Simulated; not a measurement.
**Geometry relaxation of VSn$_{7}$O$_{16}$ (charge −1) (part 1 of 2)**

System: VSn$_{7}$O$_{16}$ (defect cell, 24 atoms in the cell, total charge −1).
Method: DFT, PBE, plane waves, PAW, spin-polarised.

The structure derives from a Materials Project entry. Some settings of this run were made unusual or wrong on purpose. Figures and captions count atoms from 1; the log counts them from 0 in places.

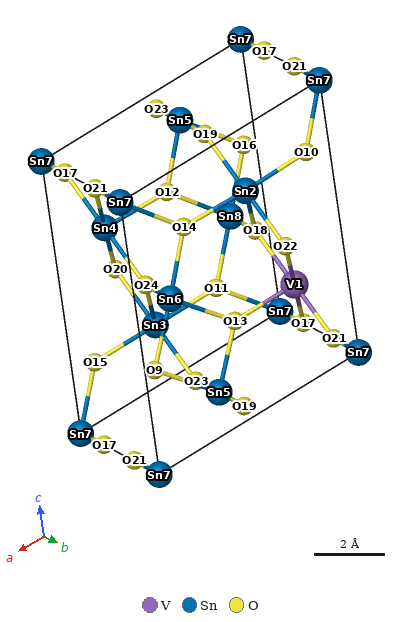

Fig. 1: The starting structure (ball-and-stick view of the cell of the calculation, seen at an oblique angle; atoms are numbered from 1 in the order of the input). An atom can appear more than once, as a periodic image.

## Input file
```yaml
crystal:
  lattice:
    - [4.8271903452, -4.8271903452, 0.0]
    - [4.8271903452, 4.8271903452, 0.0]
    - [-4.8271903452, 0.0, 6.4763045089]
  atoms:
    - { symbol: V, position: [0.1265435035, 0.6252962572, 0.2491379804], spin: 4.0 }
    - { symbol: Sn, position: [0.3720294846, 0.8707814517, 0.7401011547] }
    - { symbol: Sn, position: [0.6265587928, 0.1253040566, 0.2491397451] }
    - { symbol: Sn, position: [0.881068479, 0.3798143537, 0.7581776909] }
    - { symbol: Sn, position: [0.5037703876, 0.5025253454, 0.0035852604] }
    - { symbol: Sn, position: [0.7493191017, 0.7480767285, 0.4946938761] }
    - { symbol: Sn, position: [0.0017963187, 0.0005296467, -0.0003875876] }
    - { symbol: Sn, position: [0.2513175858, 0.2500639308, 0.4986671659] }
    - { symbol: O, position: [0.8277614117, 0.6252968796, 0.2491404177] }
    - { symbol: O, position: [0.0685245983, 0.8744970191, 0.7475400507] }
    - { symbol: O, position: [0.3215062439, 0.1252991638, 0.2491403823] }
    - { symbol: O, position: [0.5701239099, 0.3761008958, 0.7507371209] }
    - { symbol: O, position: [0.4253459257, 0.6253018423, 0.249137248] }
    - { symbol: O, position: [0.6829859896, 0.8745065834, 0.7475439824] }
    - { symbol: O, position: [0.931605598, 0.1253059188, 0.2491378457] }
    - { symbol: O, position: [0.1845828916, 0.3761112743, 0.750737027] }
    - { symbol: O, position: [0.005694711, 0.3124614437, 0.0074094244] }
    - { symbol: O, position: [0.2474251648, 0.5541974283, 0.4908619213] }
    - { symbol: O, position: [0.5007409095, 0.8069122264, -0.0024964215] }
    - { symbol: O, position: [0.7523805059, 0.0585465739, 0.5007773905] }
    - { symbol: O, position: [0.0056934515, 0.6964038785, 0.0074161731] }
    - { symbol: O, position: [0.24741935, 0.9381365712, 0.4908695107] }
    - { symbol: O, position: [0.5007305074, 0.1920556758, -0.0024994067] }
    - { symbol: O, position: [0.7523750953, 0.4436931856, 0.5007783631] }
  host:
    lattice:
      - [4.8271903452, 0.0, 0.0]
      - [0.0, 4.8271903452, 0.0]
      - [0.0, 0.0, 3.2381522545]
    atoms:
      - { symbol: Sn, position: [0.5, 0.5, 0.5] }
      - { symbol: Sn, position: [0.0, 0.0, 0.0] }
      - { symbol: O, position: [0.1934234766, 0.8065765234, 0.5] }
      - { symbol: O, position: [0.8065765234, 0.1934234766, 0.5] }
      - { symbol: O, position: [0.3065765234, 0.3065765234, 0.0] }
      - { symbol: O, position: [0.6934234766, 0.6934234766, 0.0] }
total_charge: -1
basis:
  ecutwfc: 420
  xc_grid: 2
kpoints:
  mp_grid: { grid: [3, 2, 4], shift: [0.0, 0.0, 0.0] }
hamiltonian:
  xc: pbe
scf:
  occupations: { method: gaussian, width: 0.01 }
  max_iter: 60
output:
  forces: true
  eigenvalues: true
magnetization:
  spin_polarized: true
relax:
  adjacent_minimum: "off"
  f_tol: 0.025
  max_steps: 45
```

Command:
```bash
dft run input.yaml --threads 4 --pin off --max-ram 10240MiB --backend cpu --events-out ev --progress --plain --runs-dir out
```

## Output
```
Warning: at least one further symmetry operation maps every atom of the structure, as the run holds it, onto an atom to within 1.65e-5 (fractional), and is not used: to satisfy it, and what else the atoms miss by up to 2.00e-5, twice crystal.symmetry.tolerance (1.0e-5), an atom would have to move by the tolerance or more, and atoms are only ever moved by less. The run uses 1 unitary operations. The run imposes no operation that its atoms and lattice do not hold. Figures that only the operations left out would make equal are not made equal, and some can differ by far more than the structure misses those operations by: interpolated phonon frequencies and what the tetrahedron methods give by atom among them (crystal.symmetry.tolerance lists what is known). If the more symmetric structure is meant (of a frozen-density pass: in the run whose state it reads), write the positions to more decimals or symmetrise them, or raise the tolerance above 1.23e-5 and check the number of symmetry operations that the run reports. If the atoms are displaced on purpose, the operation is rightly left out
Warning: where an SCF of this run starts from atoms to list the orders of its open shells, V (site 0, from 0) starts with 3.00 μB on its 3d shell, in the place of the 4.00 μB that the deck gives it: its open shells can hold no more by Hund's first rule. To start from spheres of the given moment, type scf.initial_density.shell_occupations: []
The last accepted step is kept in [file] (removed where the run ends without a failure and the disk answers)
Engine: dft, aarch64-unknown-linux-gnu
Pseudopotentials: kind: paw
Pseudopotential: V, paw, valence charge 13, recommended cutoff 420 eV (normal), V.paw
Pseudopotential: Sn, paw, valence charge 14, recommended cutoff 420 eV (normal), Sn.paw
Pseudopotential: O, paw, valence charge 6, recommended cutoff 420 eV (normal), O.paw
Functional definition: PBE
  parameter kappa = 0.804
  parameter beta = 0.06672455060314922
  exchange = pbe_x(kappa = kappa, mu = beta*pi^2/3)
  correlation = pbe_c(beta = beta)
Crystal: 24 atoms, lattice volume = 301.819 Å³
Basis set: ecut = 420 eV, 5921 PW (Γ), exchange–correlation on 96×96×108 points (8 copies of the dense FFT grid, shifted against one another)
Bands: 130, of which v1, the nominal top of the filled ones, is band 104 counted from 1 (103 counted from 0)
Symmetry: 1 space group operations
Space group: P1 (ITA 1), of the structure as read, at distance tolerance 6.7e-5 Å
Magnetic group: BNS 1.1 (UNI 1), of the structure as read, at distance tolerance 6.7e-5 Å
k-points: 14 of 24 (time reversal used)
Non-local potential: V, projectors of the file, l = 0: 3, l = 1: 2, l = 2: 3, l = 3: 1
Non-local potential: Sn, projectors of the file, l = 0: 2, l = 1: 2, l = 2: 2, l = 3: 2
Non-local potential: O, projectors of the file, l = 0: 2, l = 1: 2, l = 2: 1
PAW form: soft (Blöchl's): semilocal exchange-correlation on the pseudo side does not see the compensation charge
PAW one-centre angular grid: V, 590 points (default); XC on 64 Gauss nodes
PAW one-centre angular grid: Sn, 590 points (default); XC on 64 Gauss nodes
PAW one-centre angular grid: O, 110 points (default); XC on 64 Gauss nodes
Initial density: superposition of atomic densities (chi_scale 0.1, normalization cell, long waves kept (reshape's long-wave potential 0.02 eV rms))
Starting moments: Σ|m| = 4 μB on 1 of 24 sites
Initial wavefunctions: pseudopotential atomic-orbital guess
Functional: x = pbe(κ = 0.804, μ = 0.2195149727645171), c = pbe(β = 0.06672455060314922)
SCF iter   1: F=—  HF=-54153.356950 eV  |F-HF|=—  |Δ(HF+E_count)|=         —  Δρ=4.05e-2 (↑3.66e-2 ↓4.05e-2)  dr2=1.48e1  dr2_m=3.36e-1  M=2.000 μB ∫|m|=2.602 μB  β_m=0.30  ethr=3.10e-3  ⟨swp⟩=5.1  Hψ=13229  notcnv=0  defer=160
Mixer restart at iter 1: flushing history
preconditioner: auto → Resta (q_TF=auto, 2.564 Å⁻¹)  ε∞=3.7  [insulator: Δε(μ)=0.018 eV  Ē_g=18.345 eV  σ=0.010 eV  W_gap=0.78  n_scr=84 (ndim 8)  ℏωp=30.2 eV  f_vac=0.000  D(μ)=12.39/eV (n_scr^D=104)  ε∞_Penn≈3.7]
spin=Collinear: Resta preconditioning applied to the charge; magnetization (m = ρ↑ − ρ↓) channel mixes plain (no charge-response kernel on spin).
SCF iter   2: F=—  HF=-54151.784401 eV  |F-HF|=—  |Δ(HF+E_count)|=    1.57e0  Δρ=2.74e-2 (↑2.56e-2 ↓2.74e-2)  dr2=5.42e0  dr2_m=2.90e-1  M=1.917 μB ∫|m|=2.464 μB  β_m=0.53  ethr=3.10e-3  ⟨swp⟩=2.0  Hψ=4429  notcnv=0  defer=543
preconditioner: auto → Kerker (q_TF=auto, 2.564 Å⁻¹)  [metal: Δε(μ)=0.003 eV  Ē_g=18.327 eV  σ=0.010 eV  W_gap=0.17  n_scr=84 (ndim 8)  ℏωp=30.2 eV  f_vac=0.000  D(μ)=22.97/eV (n_scr^D=262)]
spin=Collinear: Kerker preconditioning applied to the charge; magnetization (m = ρ↑ − ρ↓) channel mixes plain (no charge-response kernel on spin).
SCF iter   3: F=—  HF=-54151.278970 eV  |F-HF|=—  |Δ(HF+E_count)|=   5.05e-1  Δρ=1.06e-2 (↑1.06e-2 ↓8.19e-3)  dr2=3.82e-1  dr2_m=8.95e-2  M=1.836 μB ∫|m|=2.229 μB  β_m=0.71  ethr=2.61e-3  ⟨swp⟩=2.9  Hψ=6642  notcnv=0  defer=555
SCF iter   4: F=—  HF=-54151.410381 eV  |F-HF|=—  |Δ(HF+E_count)|=   1.31e-1  Δρ=2.68e-3 (↑2.68e-3 ↓1.89e-3)  dr2=5.70e-2  dr2_m=5.93e-3  M=1.750 μB ∫|m|=2.030 μB  β_m=0.83  ethr=1.83e-4  ⟨swp⟩=2.7  Hψ=7363  notcnv=0  defer=542
preconditioner: auto → Resta (q_TF=auto, 2.564 Å⁻¹)  ε∞=3.8  [insulator: Δε(μ)=0.026 eV  Ē_g=18.163 eV  σ=0.010 eV  W_gap=0.50  n_scr=84 (ndim 8)  ℏωp=30.2 eV  f_vac=0.021  D(μ)=4.73/eV (n_scr^D=22)  ε∞_Penn≈3.8]
spin=Collinear: Resta preconditioning applied to the charge; magnetization (m = ρ↑ − ρ↓) channel mixes plain (no charge-response kernel on spin).
SCF iter   5: F=—  HF=-54151.427077 eV  |F-HF|=—  |Δ(HF+E_count)|=         —  Δρ=1.63e-3 (↑1.63e-3 ↓1.51e-3)  dr2=2.30e-2  dr2_m=5.51e-4  M=1.750 μB ∫|m|=1.976 μB  β_m=0.83  ethr=2.74e-5  ⟨swp⟩=2.8  Hψ=6820  notcnv=0  defer=542
Mixer restart at iter 5: flushing history
SCF iter   6: F=—  HF=-54151.432810 eV  |F-HF|=—  |Δ(HF+E_count)|=   5.73e-3  Δρ=1.79e-3 (↑1.69e-3 ↓1.79e-3)  dr2=3.10e-2  dr2_m=1.65e-4  M=1.750 μB ∫|m|=1.965 μB  β_m=0.63  ethr=1.11e-5  ⟨swp⟩=2.9  Hψ=6032  notcnv=0  defer=543
SCF iter   7: F=—  HF=-54151.426324 eV  |F-HF|=—  |Δ(HF+E_count)|=   6.49e-3  Δρ=2.81e-4 (↑2.78e-4 ↓2.81e-4)  dr2=7.49e-4  dr2_m=8.65e-5  M=1.750 μB ∫|m|=1.964 μB  β_m=0.82  ethr=1.11e-5  ⟨swp⟩=2.0  Hψ=5287  notcnv=0  defer=548
SCF iter   8: F=—  HF=-54151.426909 eV  |F-HF|=—  |Δ(HF+E_count)|=   5.85e-4  Δρ=1.86e-4 (↑1.75e-4 ↓1.86e-4)  dr2=3.05e-4  dr2_m=1.04e-6  M=1.750 μB ∫|m|=1.959 μB  β_m=0.68  ethr=3.60e-7  ⟨swp⟩=2.0  Hψ=5621  notcnv=0  defer=548
SCF iter   9: F=—  HF=-54151.426865 eV  |F-HF|=—  |Δ(HF+E_count)|=   4.40e-5  Δρ=4.66e-5 (↑4.66e-5 ↓4.59e-5)  dr2=2.41e-5  dr2_m=1.50e-7  M=1.750 μB ∫|m|=1.958 μB  β_m=0.73  ethr=1.47e-7  ⟨swp⟩=2.1  Hψ=5316  notcnv=0  defer=549
SCF iter  10: F=—  HF=-54151.426881 eV  |F-HF|=—  |Δ(HF+E_count)|=   1.55e-5  Δρ=2.10e-5 (↑1.92e-5 ↓2.10e-5)  dr2=5.12e-6  dr2_m=4.20e-8  M=1.750 μB ∫|m|=1.958 μB  β_m=0.77  ethr=1.16e-8  ⟨swp⟩=2.0  Hψ=6527  notcnv=0  defer=548
SCF iter  11: F=-54151.426880 eV  HF=-54151.426882 eV  |F-HF|=2.08e-6  |Δ(HF+E_count)|=   1.51e-6  Δρ=1.82e-5 (↑1.82e-5 ↓1.50e-5)  dr2=2.68e-6  dr2_m=3.50e-8  M=1.750 μB ∫|m|=1.958 μB  ethr=2.46e-9  ⟨swp⟩=10.6  Hψ=17656  notcnv=0
SCF 1 converged in 11 iterations: F = -54151.426880 eV  dr2 = 2.68e-6
  greatest PAW one-centre occupation: 1.000 electrons in one spin orbital (limit 2), on the V atom at site 0 (counted from 0), in its partial waves of l = 0
relax step   1: F+E_penalty+E_count = -54151.42688004 eV  Δ(F+E_penalty+E_count) = +0.000e0 eV  max|allowed force component| = 1.718e-1 eV/Å  Δτ_max = 0.0000 Å  (11 SCF iters, dr2 threshold 1.56e-5 eV, accepted)
Initial density: handed on by an earlier stage of this run
Starting moments: Σ|m| = 4 μB on 1 of 24 sites; this step starts from the density that it was given
Initial wavefunctions: those handed on with the density
iter 1 solved again at ethr=5.29e-7 eV; its pass at ethr=3.10e-3 eV (dr2=1.10e-3 eV) is discarded
SCF iter   1: F=—  HF=-54151.435311 eV  |F-HF|=—  |Δ(HF+E_count)|=         —  Δρ=5.92e-4 (↑5.92e-4 ↓4.32e-4)  dr2=1.11e-3  dr2_m=1.96e-4  M=1.750 μB ∫|m|=1.954 μB  β_m=0.65  ethr=5.29e-7  ⟨swp⟩=2.0  Hψ=10335  notcnv=0  defer=544
preconditioner: auto → Resta (q_TF=auto, 2.564 Å⁻¹)  ε∞=3.8  [insulator: Δε(μ)=0.025 eV  Ē_g=18.133 eV  σ=0.010 eV  W_gap=0.50  n_scr=84 (ndim 8)  ℏωp=30.2 eV  f_vac=0.033  D(μ)=4.74/eV (n_scr^D=22)  ε∞_Penn≈3.8]
spin=Collinear: Resta preconditioning applied to the charge; magnetization (m = ρ↑ − ρ↓) channel mixes plain (no charge-response kernel on spin).
SCF iter   2: F=—  HF=-54151.434894 eV  |F-HF|=—  |Δ(HF+E_count)|=   4.17e-4  Δρ=1.79e-4 (↑1.67e-4 ↓1.79e-4)  dr2=1.95e-4  dr2_m=6.80e-6  M=1.750 μB ∫|m|=1.955 μB  β_m=0.54  ethr=5.29e-7  ⟨swp⟩=2.0  Hψ=6729  notcnv=0  defer=544
SCF iter   3: F=—  HF=-54151.435030 eV  |F-HF|=—  |Δ(HF+E_count)|=   1.35e-4  Δρ=9.36e-5 (↑8.25e-5 ↓9.36e-5)  dr2=9.49e-5  dr2_m=1.27e-6  M=1.750 μB ∫|m|=1.955 μB  β_m=0.77  ethr=9.37e-8  ⟨swp⟩=2.0  Hψ=6680  notcnv=0  defer=544
SCF iter   4: F=—  HF=-54151.435136 eV  |F-HF|=—  |Δ(HF+E_count)|=   1.07e-4  Δρ=7.11e-5 (↑6.94e-5 ↓7.11e-5)  dr2=6.25e-5  dr2_m=1.84e-7  M=1.750 μB ∫|m|=1.955 μB  β_m=0.73  ethr=4.56e-8  ⟨swp⟩=2.0  Hψ=6642  notcnv=0  defer=544
SCF iter   5: F=—  HF=-54151.435137 eV  |F-HF|=—  |Δ(HF+E_count)|=   7.18e-7  Δρ=2.24e-5 (↑2.24e-5 ↓2.13e-5)  dr2=8.01e-6  dr2_m=1.68e-8  M=1.750 μB ∫|m|=1.956 μB  β_m=0.73  ethr=3.01e-8  ⟨swp⟩=2.0  Hψ=6527  notcnv=0  defer=544
SCF iter   6: F=—  HF=-54151.435134 eV  |F-HF|=—  |Δ(HF+E_count)|=   2.84e-6  Δρ=1.40e-5 (↑1.40e-5 ↓8.26e-6)  dr2=1.00e-6  dr2_m=6.37e-8  M=1.750 μB ∫|m|=1.955 μB  β_m=0.71  ethr=3.85e-9  ⟨swp⟩=2.0  Hψ=6555  notcnv=0  defer=544
SCF iter   7: F=—  HF=-54151.435135 eV  |F-HF|=—  |Δ(HF+E_count)|=   7.09e-7  Δρ=8.17e-6 (↑8.17e-6 ↓3.87e-6)  dr2=4.14e-7  dr2_m=1.95e-8  M=1.750 μB ∫|m|=1.955 μB  β_m=0.75  ethr=4.81e-10  ⟨swp⟩=2.0  Hψ=6517  notcnv=0  defer=544
SCF iter   8: F=-54151.435135 eV  HF=-54151.435136 eV  |F-HF|=4.86e-7  |Δ(HF+E_count)|=   5.75e-7  Δρ=6.71e-6 (↑6.71e-6 ↓3.82e-6)  dr2=5.28e-7  dr2_m=7.05e-9  M=1.750 μB ∫|m|=1.955 μB  ethr=1.99e-10  ⟨swp⟩=8.1  Hψ=14604  notcnv=0
SCF 2 converged in 8 iterations: F = -54151.435135 eV  dr2 = 5.28e-7
relax step   2: F+E_penalty+E_count = -54151.43513505 eV  Δ(F+E_penalty+E_count) = -8.255e-3 eV  max|allowed force component| = 6.930e-2 eV/Å  Δτ_max = 0.0077 Å  (8 SCF iters, dr2 threshold 1.84e-6 eV, accepted)
SCF iter   1: F=—  HF=-54151.436449 eV  |F-HF|=—  |Δ(HF+E_count)|=         —  Δρ=4.55e-4 (↑4.55e-4 ↓2.88e-4)  dr2=6.01e-4  dr2_m=1.31e-4  M=1.750 μB ∫|m|=1.952 μB  β_m=0.65  ethr=3.02e-6  ⟨swp⟩=3.0  Hψ=6586  notcnv=0  defer=552
preconditioner: auto → Resta (q_TF=auto, 2.564 Å⁻¹)  ε∞=3.8  [insulator: Δε(μ)=0.025 eV  Ē_g=18.131 eV  σ=0.010 eV  W_gap=0.50  n_scr=84 (ndim 8)  ℏωp=30.2 eV  f_vac=0.033  D(μ)=4.74/eV (n_scr^D=22)  ε∞_Penn≈3.8]
spin=Collinear: Resta preconditioning applied to the charge; magnetization (m = ρ↑ − ρ↓) channel mixes plain (no charge-response kernel on spin).
SCF iter   2: F=—  HF=-54151.436059 eV  |F-HF|=—  |Δ(HF+E_count)|=   3.90e-4  Δρ=1.28e-4 (↑1.23e-4 ↓1.28e-4)  dr2=8.02e-5  dr2_m=3.07e-6  M=1.750 μB ∫|m|=1.953 μB  β_m=0.51  ethr=2.89e-7  ⟨swp⟩=2.0  Hψ=7289  notcnv=0  defer=547
SCF iter   3: F=—  HF=-54151.436153 eV  |F-HF|=—  |Δ(HF+E_count)|=   9.39e-5  Δρ=7.59e-5 (↑6.86e-5 ↓7.59e-5)  dr2=4.56e-5  dr2_m=8.00e-7  M=1.750 μB ∫|m|=1.953 μB  β_m=0.75  ethr=3.85e-8  ⟨swp⟩=2.0  Hψ=6682  notcnv=0  defer=547
SCF iter   4: F=—  HF=-54151.436259 eV  |F-HF|=—  |Δ(HF+E_count)|=   1.06e-4  Δρ=3.80e-5 (↑3.80e-5 ↓3.53e-5)  dr2=2.70e-5  dr2_m=2.92e-8  M=1.750 μB ∫|m|=1.953 μB  β_m=0.86  ethr=2.19e-8  ⟨swp⟩=2.0  Hψ=6692  notcnv=0  defer=547
SCF iter   5: F=—  HF=-54151.436266 eV  |F-HF|=—  |Δ(HF+E_count)|=   7.04e-6  Δρ=2.96e-5 (↑2.96e-5 ↓2.85e-5)  dr2=9.77e-6  dr2_m=2.17e-8  M=1.750 μB ∫|m|=1.953 μB  β_m=0.79  ethr=1.30e-8  ⟨swp⟩=2.0  Hψ=6555  notcnv=0  defer=547
SCF iter   6: F=—  HF=-54151.436262 eV  |F-HF|=—  |Δ(HF+E_count)|=   3.73e-6  Δρ=1.54e-5 (↑1.54e-5 ↓6.53e-6)  dr2=1.17e-6  dr2_m=9.49e-8  M=1.750 μB ∫|m|=1.953 μB  β_m=0.81  ethr=4.70e-9  ⟨swp⟩=2.0  Hψ=6555  notcnv=0  defer=547
SCF iter   7: F=—  HF=-54151.436264 eV  |F-HF|=—  |Δ(HF+E_count)|=   1.39e-6  Δρ=5.70e-6 (↑5.70e-6 ↓3.44e-6)  dr2=2.34e-7  dr2_m=7.03e-9  M=1.750 μB ∫|m|=1.953 μB  β_m=0.73  ethr=5.63e-10  ⟨swp⟩=2.0  Hψ=6555  notcnv=0  defer=547
SCF iter   8: F=—  HF=-54151.436264 eV  |F-HF|=—  |Δ(HF+E_count)|=   1.71e-7  Δρ=1.06e-6 (↑1.06e-6 ↓9.87e-7)  dr2=1.14e-8  dr2_m=3.88e-11  M=1.750 μB ∫|m|=1.953 μB  β_m=0.74  ethr=1.13e-10  ⟨swp⟩=2.2  Hψ=6565  notcnv=0  defer=547
SCF iter   9: F=-54151.436264 eV  HF=-54151.436264 eV  |F-HF|=1.19e-8  |Δ(HF+E_count)|=   1.07e-8  Δρ=1.01e-6 (↑1.01e-6 ↓7.20e-7)  dr2=1.37e-8  dr2_m=1.08e-10  M=1.750 μB ∫|m|=1.953 μB  ethr=5.50e-12  ⟨swp⟩=7.5  Hψ=14512  notcnv=0
SCF 3 converged in 9 iterations: F = -54151.436264 eV  dr2 = 1.37e-8
relax step   3: F+E_penalty+E_count = -54151.43626388 eV  Δ(F+E_penalty+E_count) = -1.129e-3 eV  max|allowed force component| = 2.233e-2 eV/Å  Δτ_max = 0.0070 Å  (9 SCF iters, accepted)
```

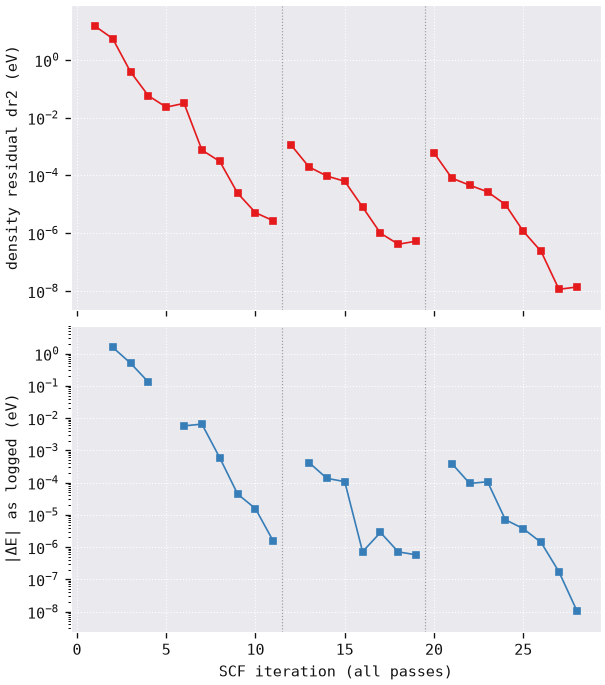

Fig. 2: Convergence of the self-consistent field: density residual dr2 and size of the energy change against the SCF iteration. The dotted lines part the SCF passes of the relaxation: geometry steps, rejected trials and re-solves on a re-selected basis. The passes take 11, 8 and 9 iterations.

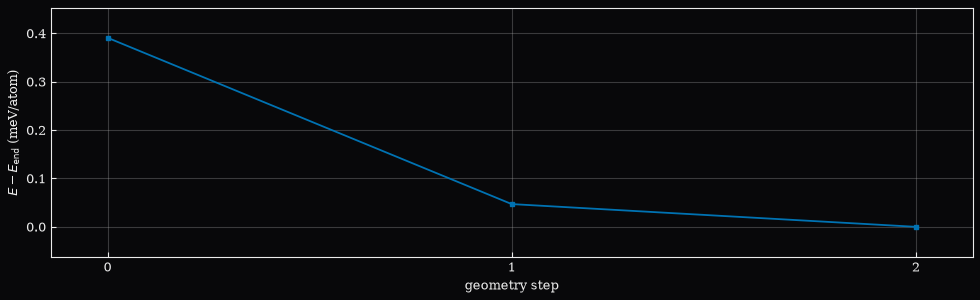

Fig. 3: Progress of the relaxation, step by step (the first geometry is step 0 here and step 1 in the log). The largest moves, 0.014 Å, are those of O17, O18, O21 and O22. Largest moves by element: O 0.014 Å, Sn 0.004 Å. V stays in place. The cell stays as it was. Among the contacts that change: V1–O13 2.040 → 2.028 Å, Sn5–O13 2.101 → 2.111 Å, Sn2–O18 2.079 → 2.085 Å. After 2 geometry steps the energy has fallen by 0.4 meV per atom. Largest force component: 0.17 eV/Å at the start, 0.022 eV/Å at the end. (Atoms are counted from 1 in the order of the input.)

```
SCF converged after 9 iterations
Magnetization: 1.7500 μB (104.8750 up, 103.1250 down)
Absolute magnetization: 1.9449 μB (∫|ρ↑−ρ↓|, with the PAW one-centre terms)
Spin contamination: 0.0151 ħ² per cell (⟨S²⟩ above its minimum at these occupations)
Per-site moments (μB) at R_I (Å): [(1.3109003643663337, 0.8364679915080785), (0.00791252512460079, 0.8598983525180336), (0.0007159911552497423, 0.858439860315027), (0.00791259968918525, 0.8598971744392292), (0.004251803379785872, 0.8646209359157389), (0.004251736043879476, 0.8646196359084504), (0.003937298289304805, 0.8626004532743768), (0.003937262281032043, 0.8626012349371517), (-0.01950268715099062, 0.8366237000799156), (0.006490160849615132, 0.8650311848997557), (0.002991764754808825, 0.8584425876171209), (0.006371588556443767, 0.8650564526199238), (-0.019491623373237066, 0.8366734391905388), (0.006371135487346232, 0.8650643384699969), (0.002992812778259647, 0.858439860315027), (0.006489809125388745, 0.8650381987814554), (-0.006829191492242873, 0.836477289821892), (-0.006833555888990273, 0.8364679915080785), (0.004760711684024819, 0.864621638020398), (0.0047608215259289915, 0.8646212320426272), (-0.006833259335911196, 0.836470991232378), (-0.006829199903295363, 0.8364834657021285), (0.0047607102395810655, 0.8646209359157389), (0.004760589888405734, 0.8646196359084504)]
Free energy (F): -54151.436264 eV
Harris-Foulkes:  -54151.436264 eV  (|F-HF|=1.19e-8)
Internal energy: -54151.436027 eV  (E = F + TS)
E sigma→0 (E₀):  -54151.436145 eV
Entropy (-TS):   -0.000237 eV (-0.010 meV/atom)
Fermi energy:    10.581839 eV
```
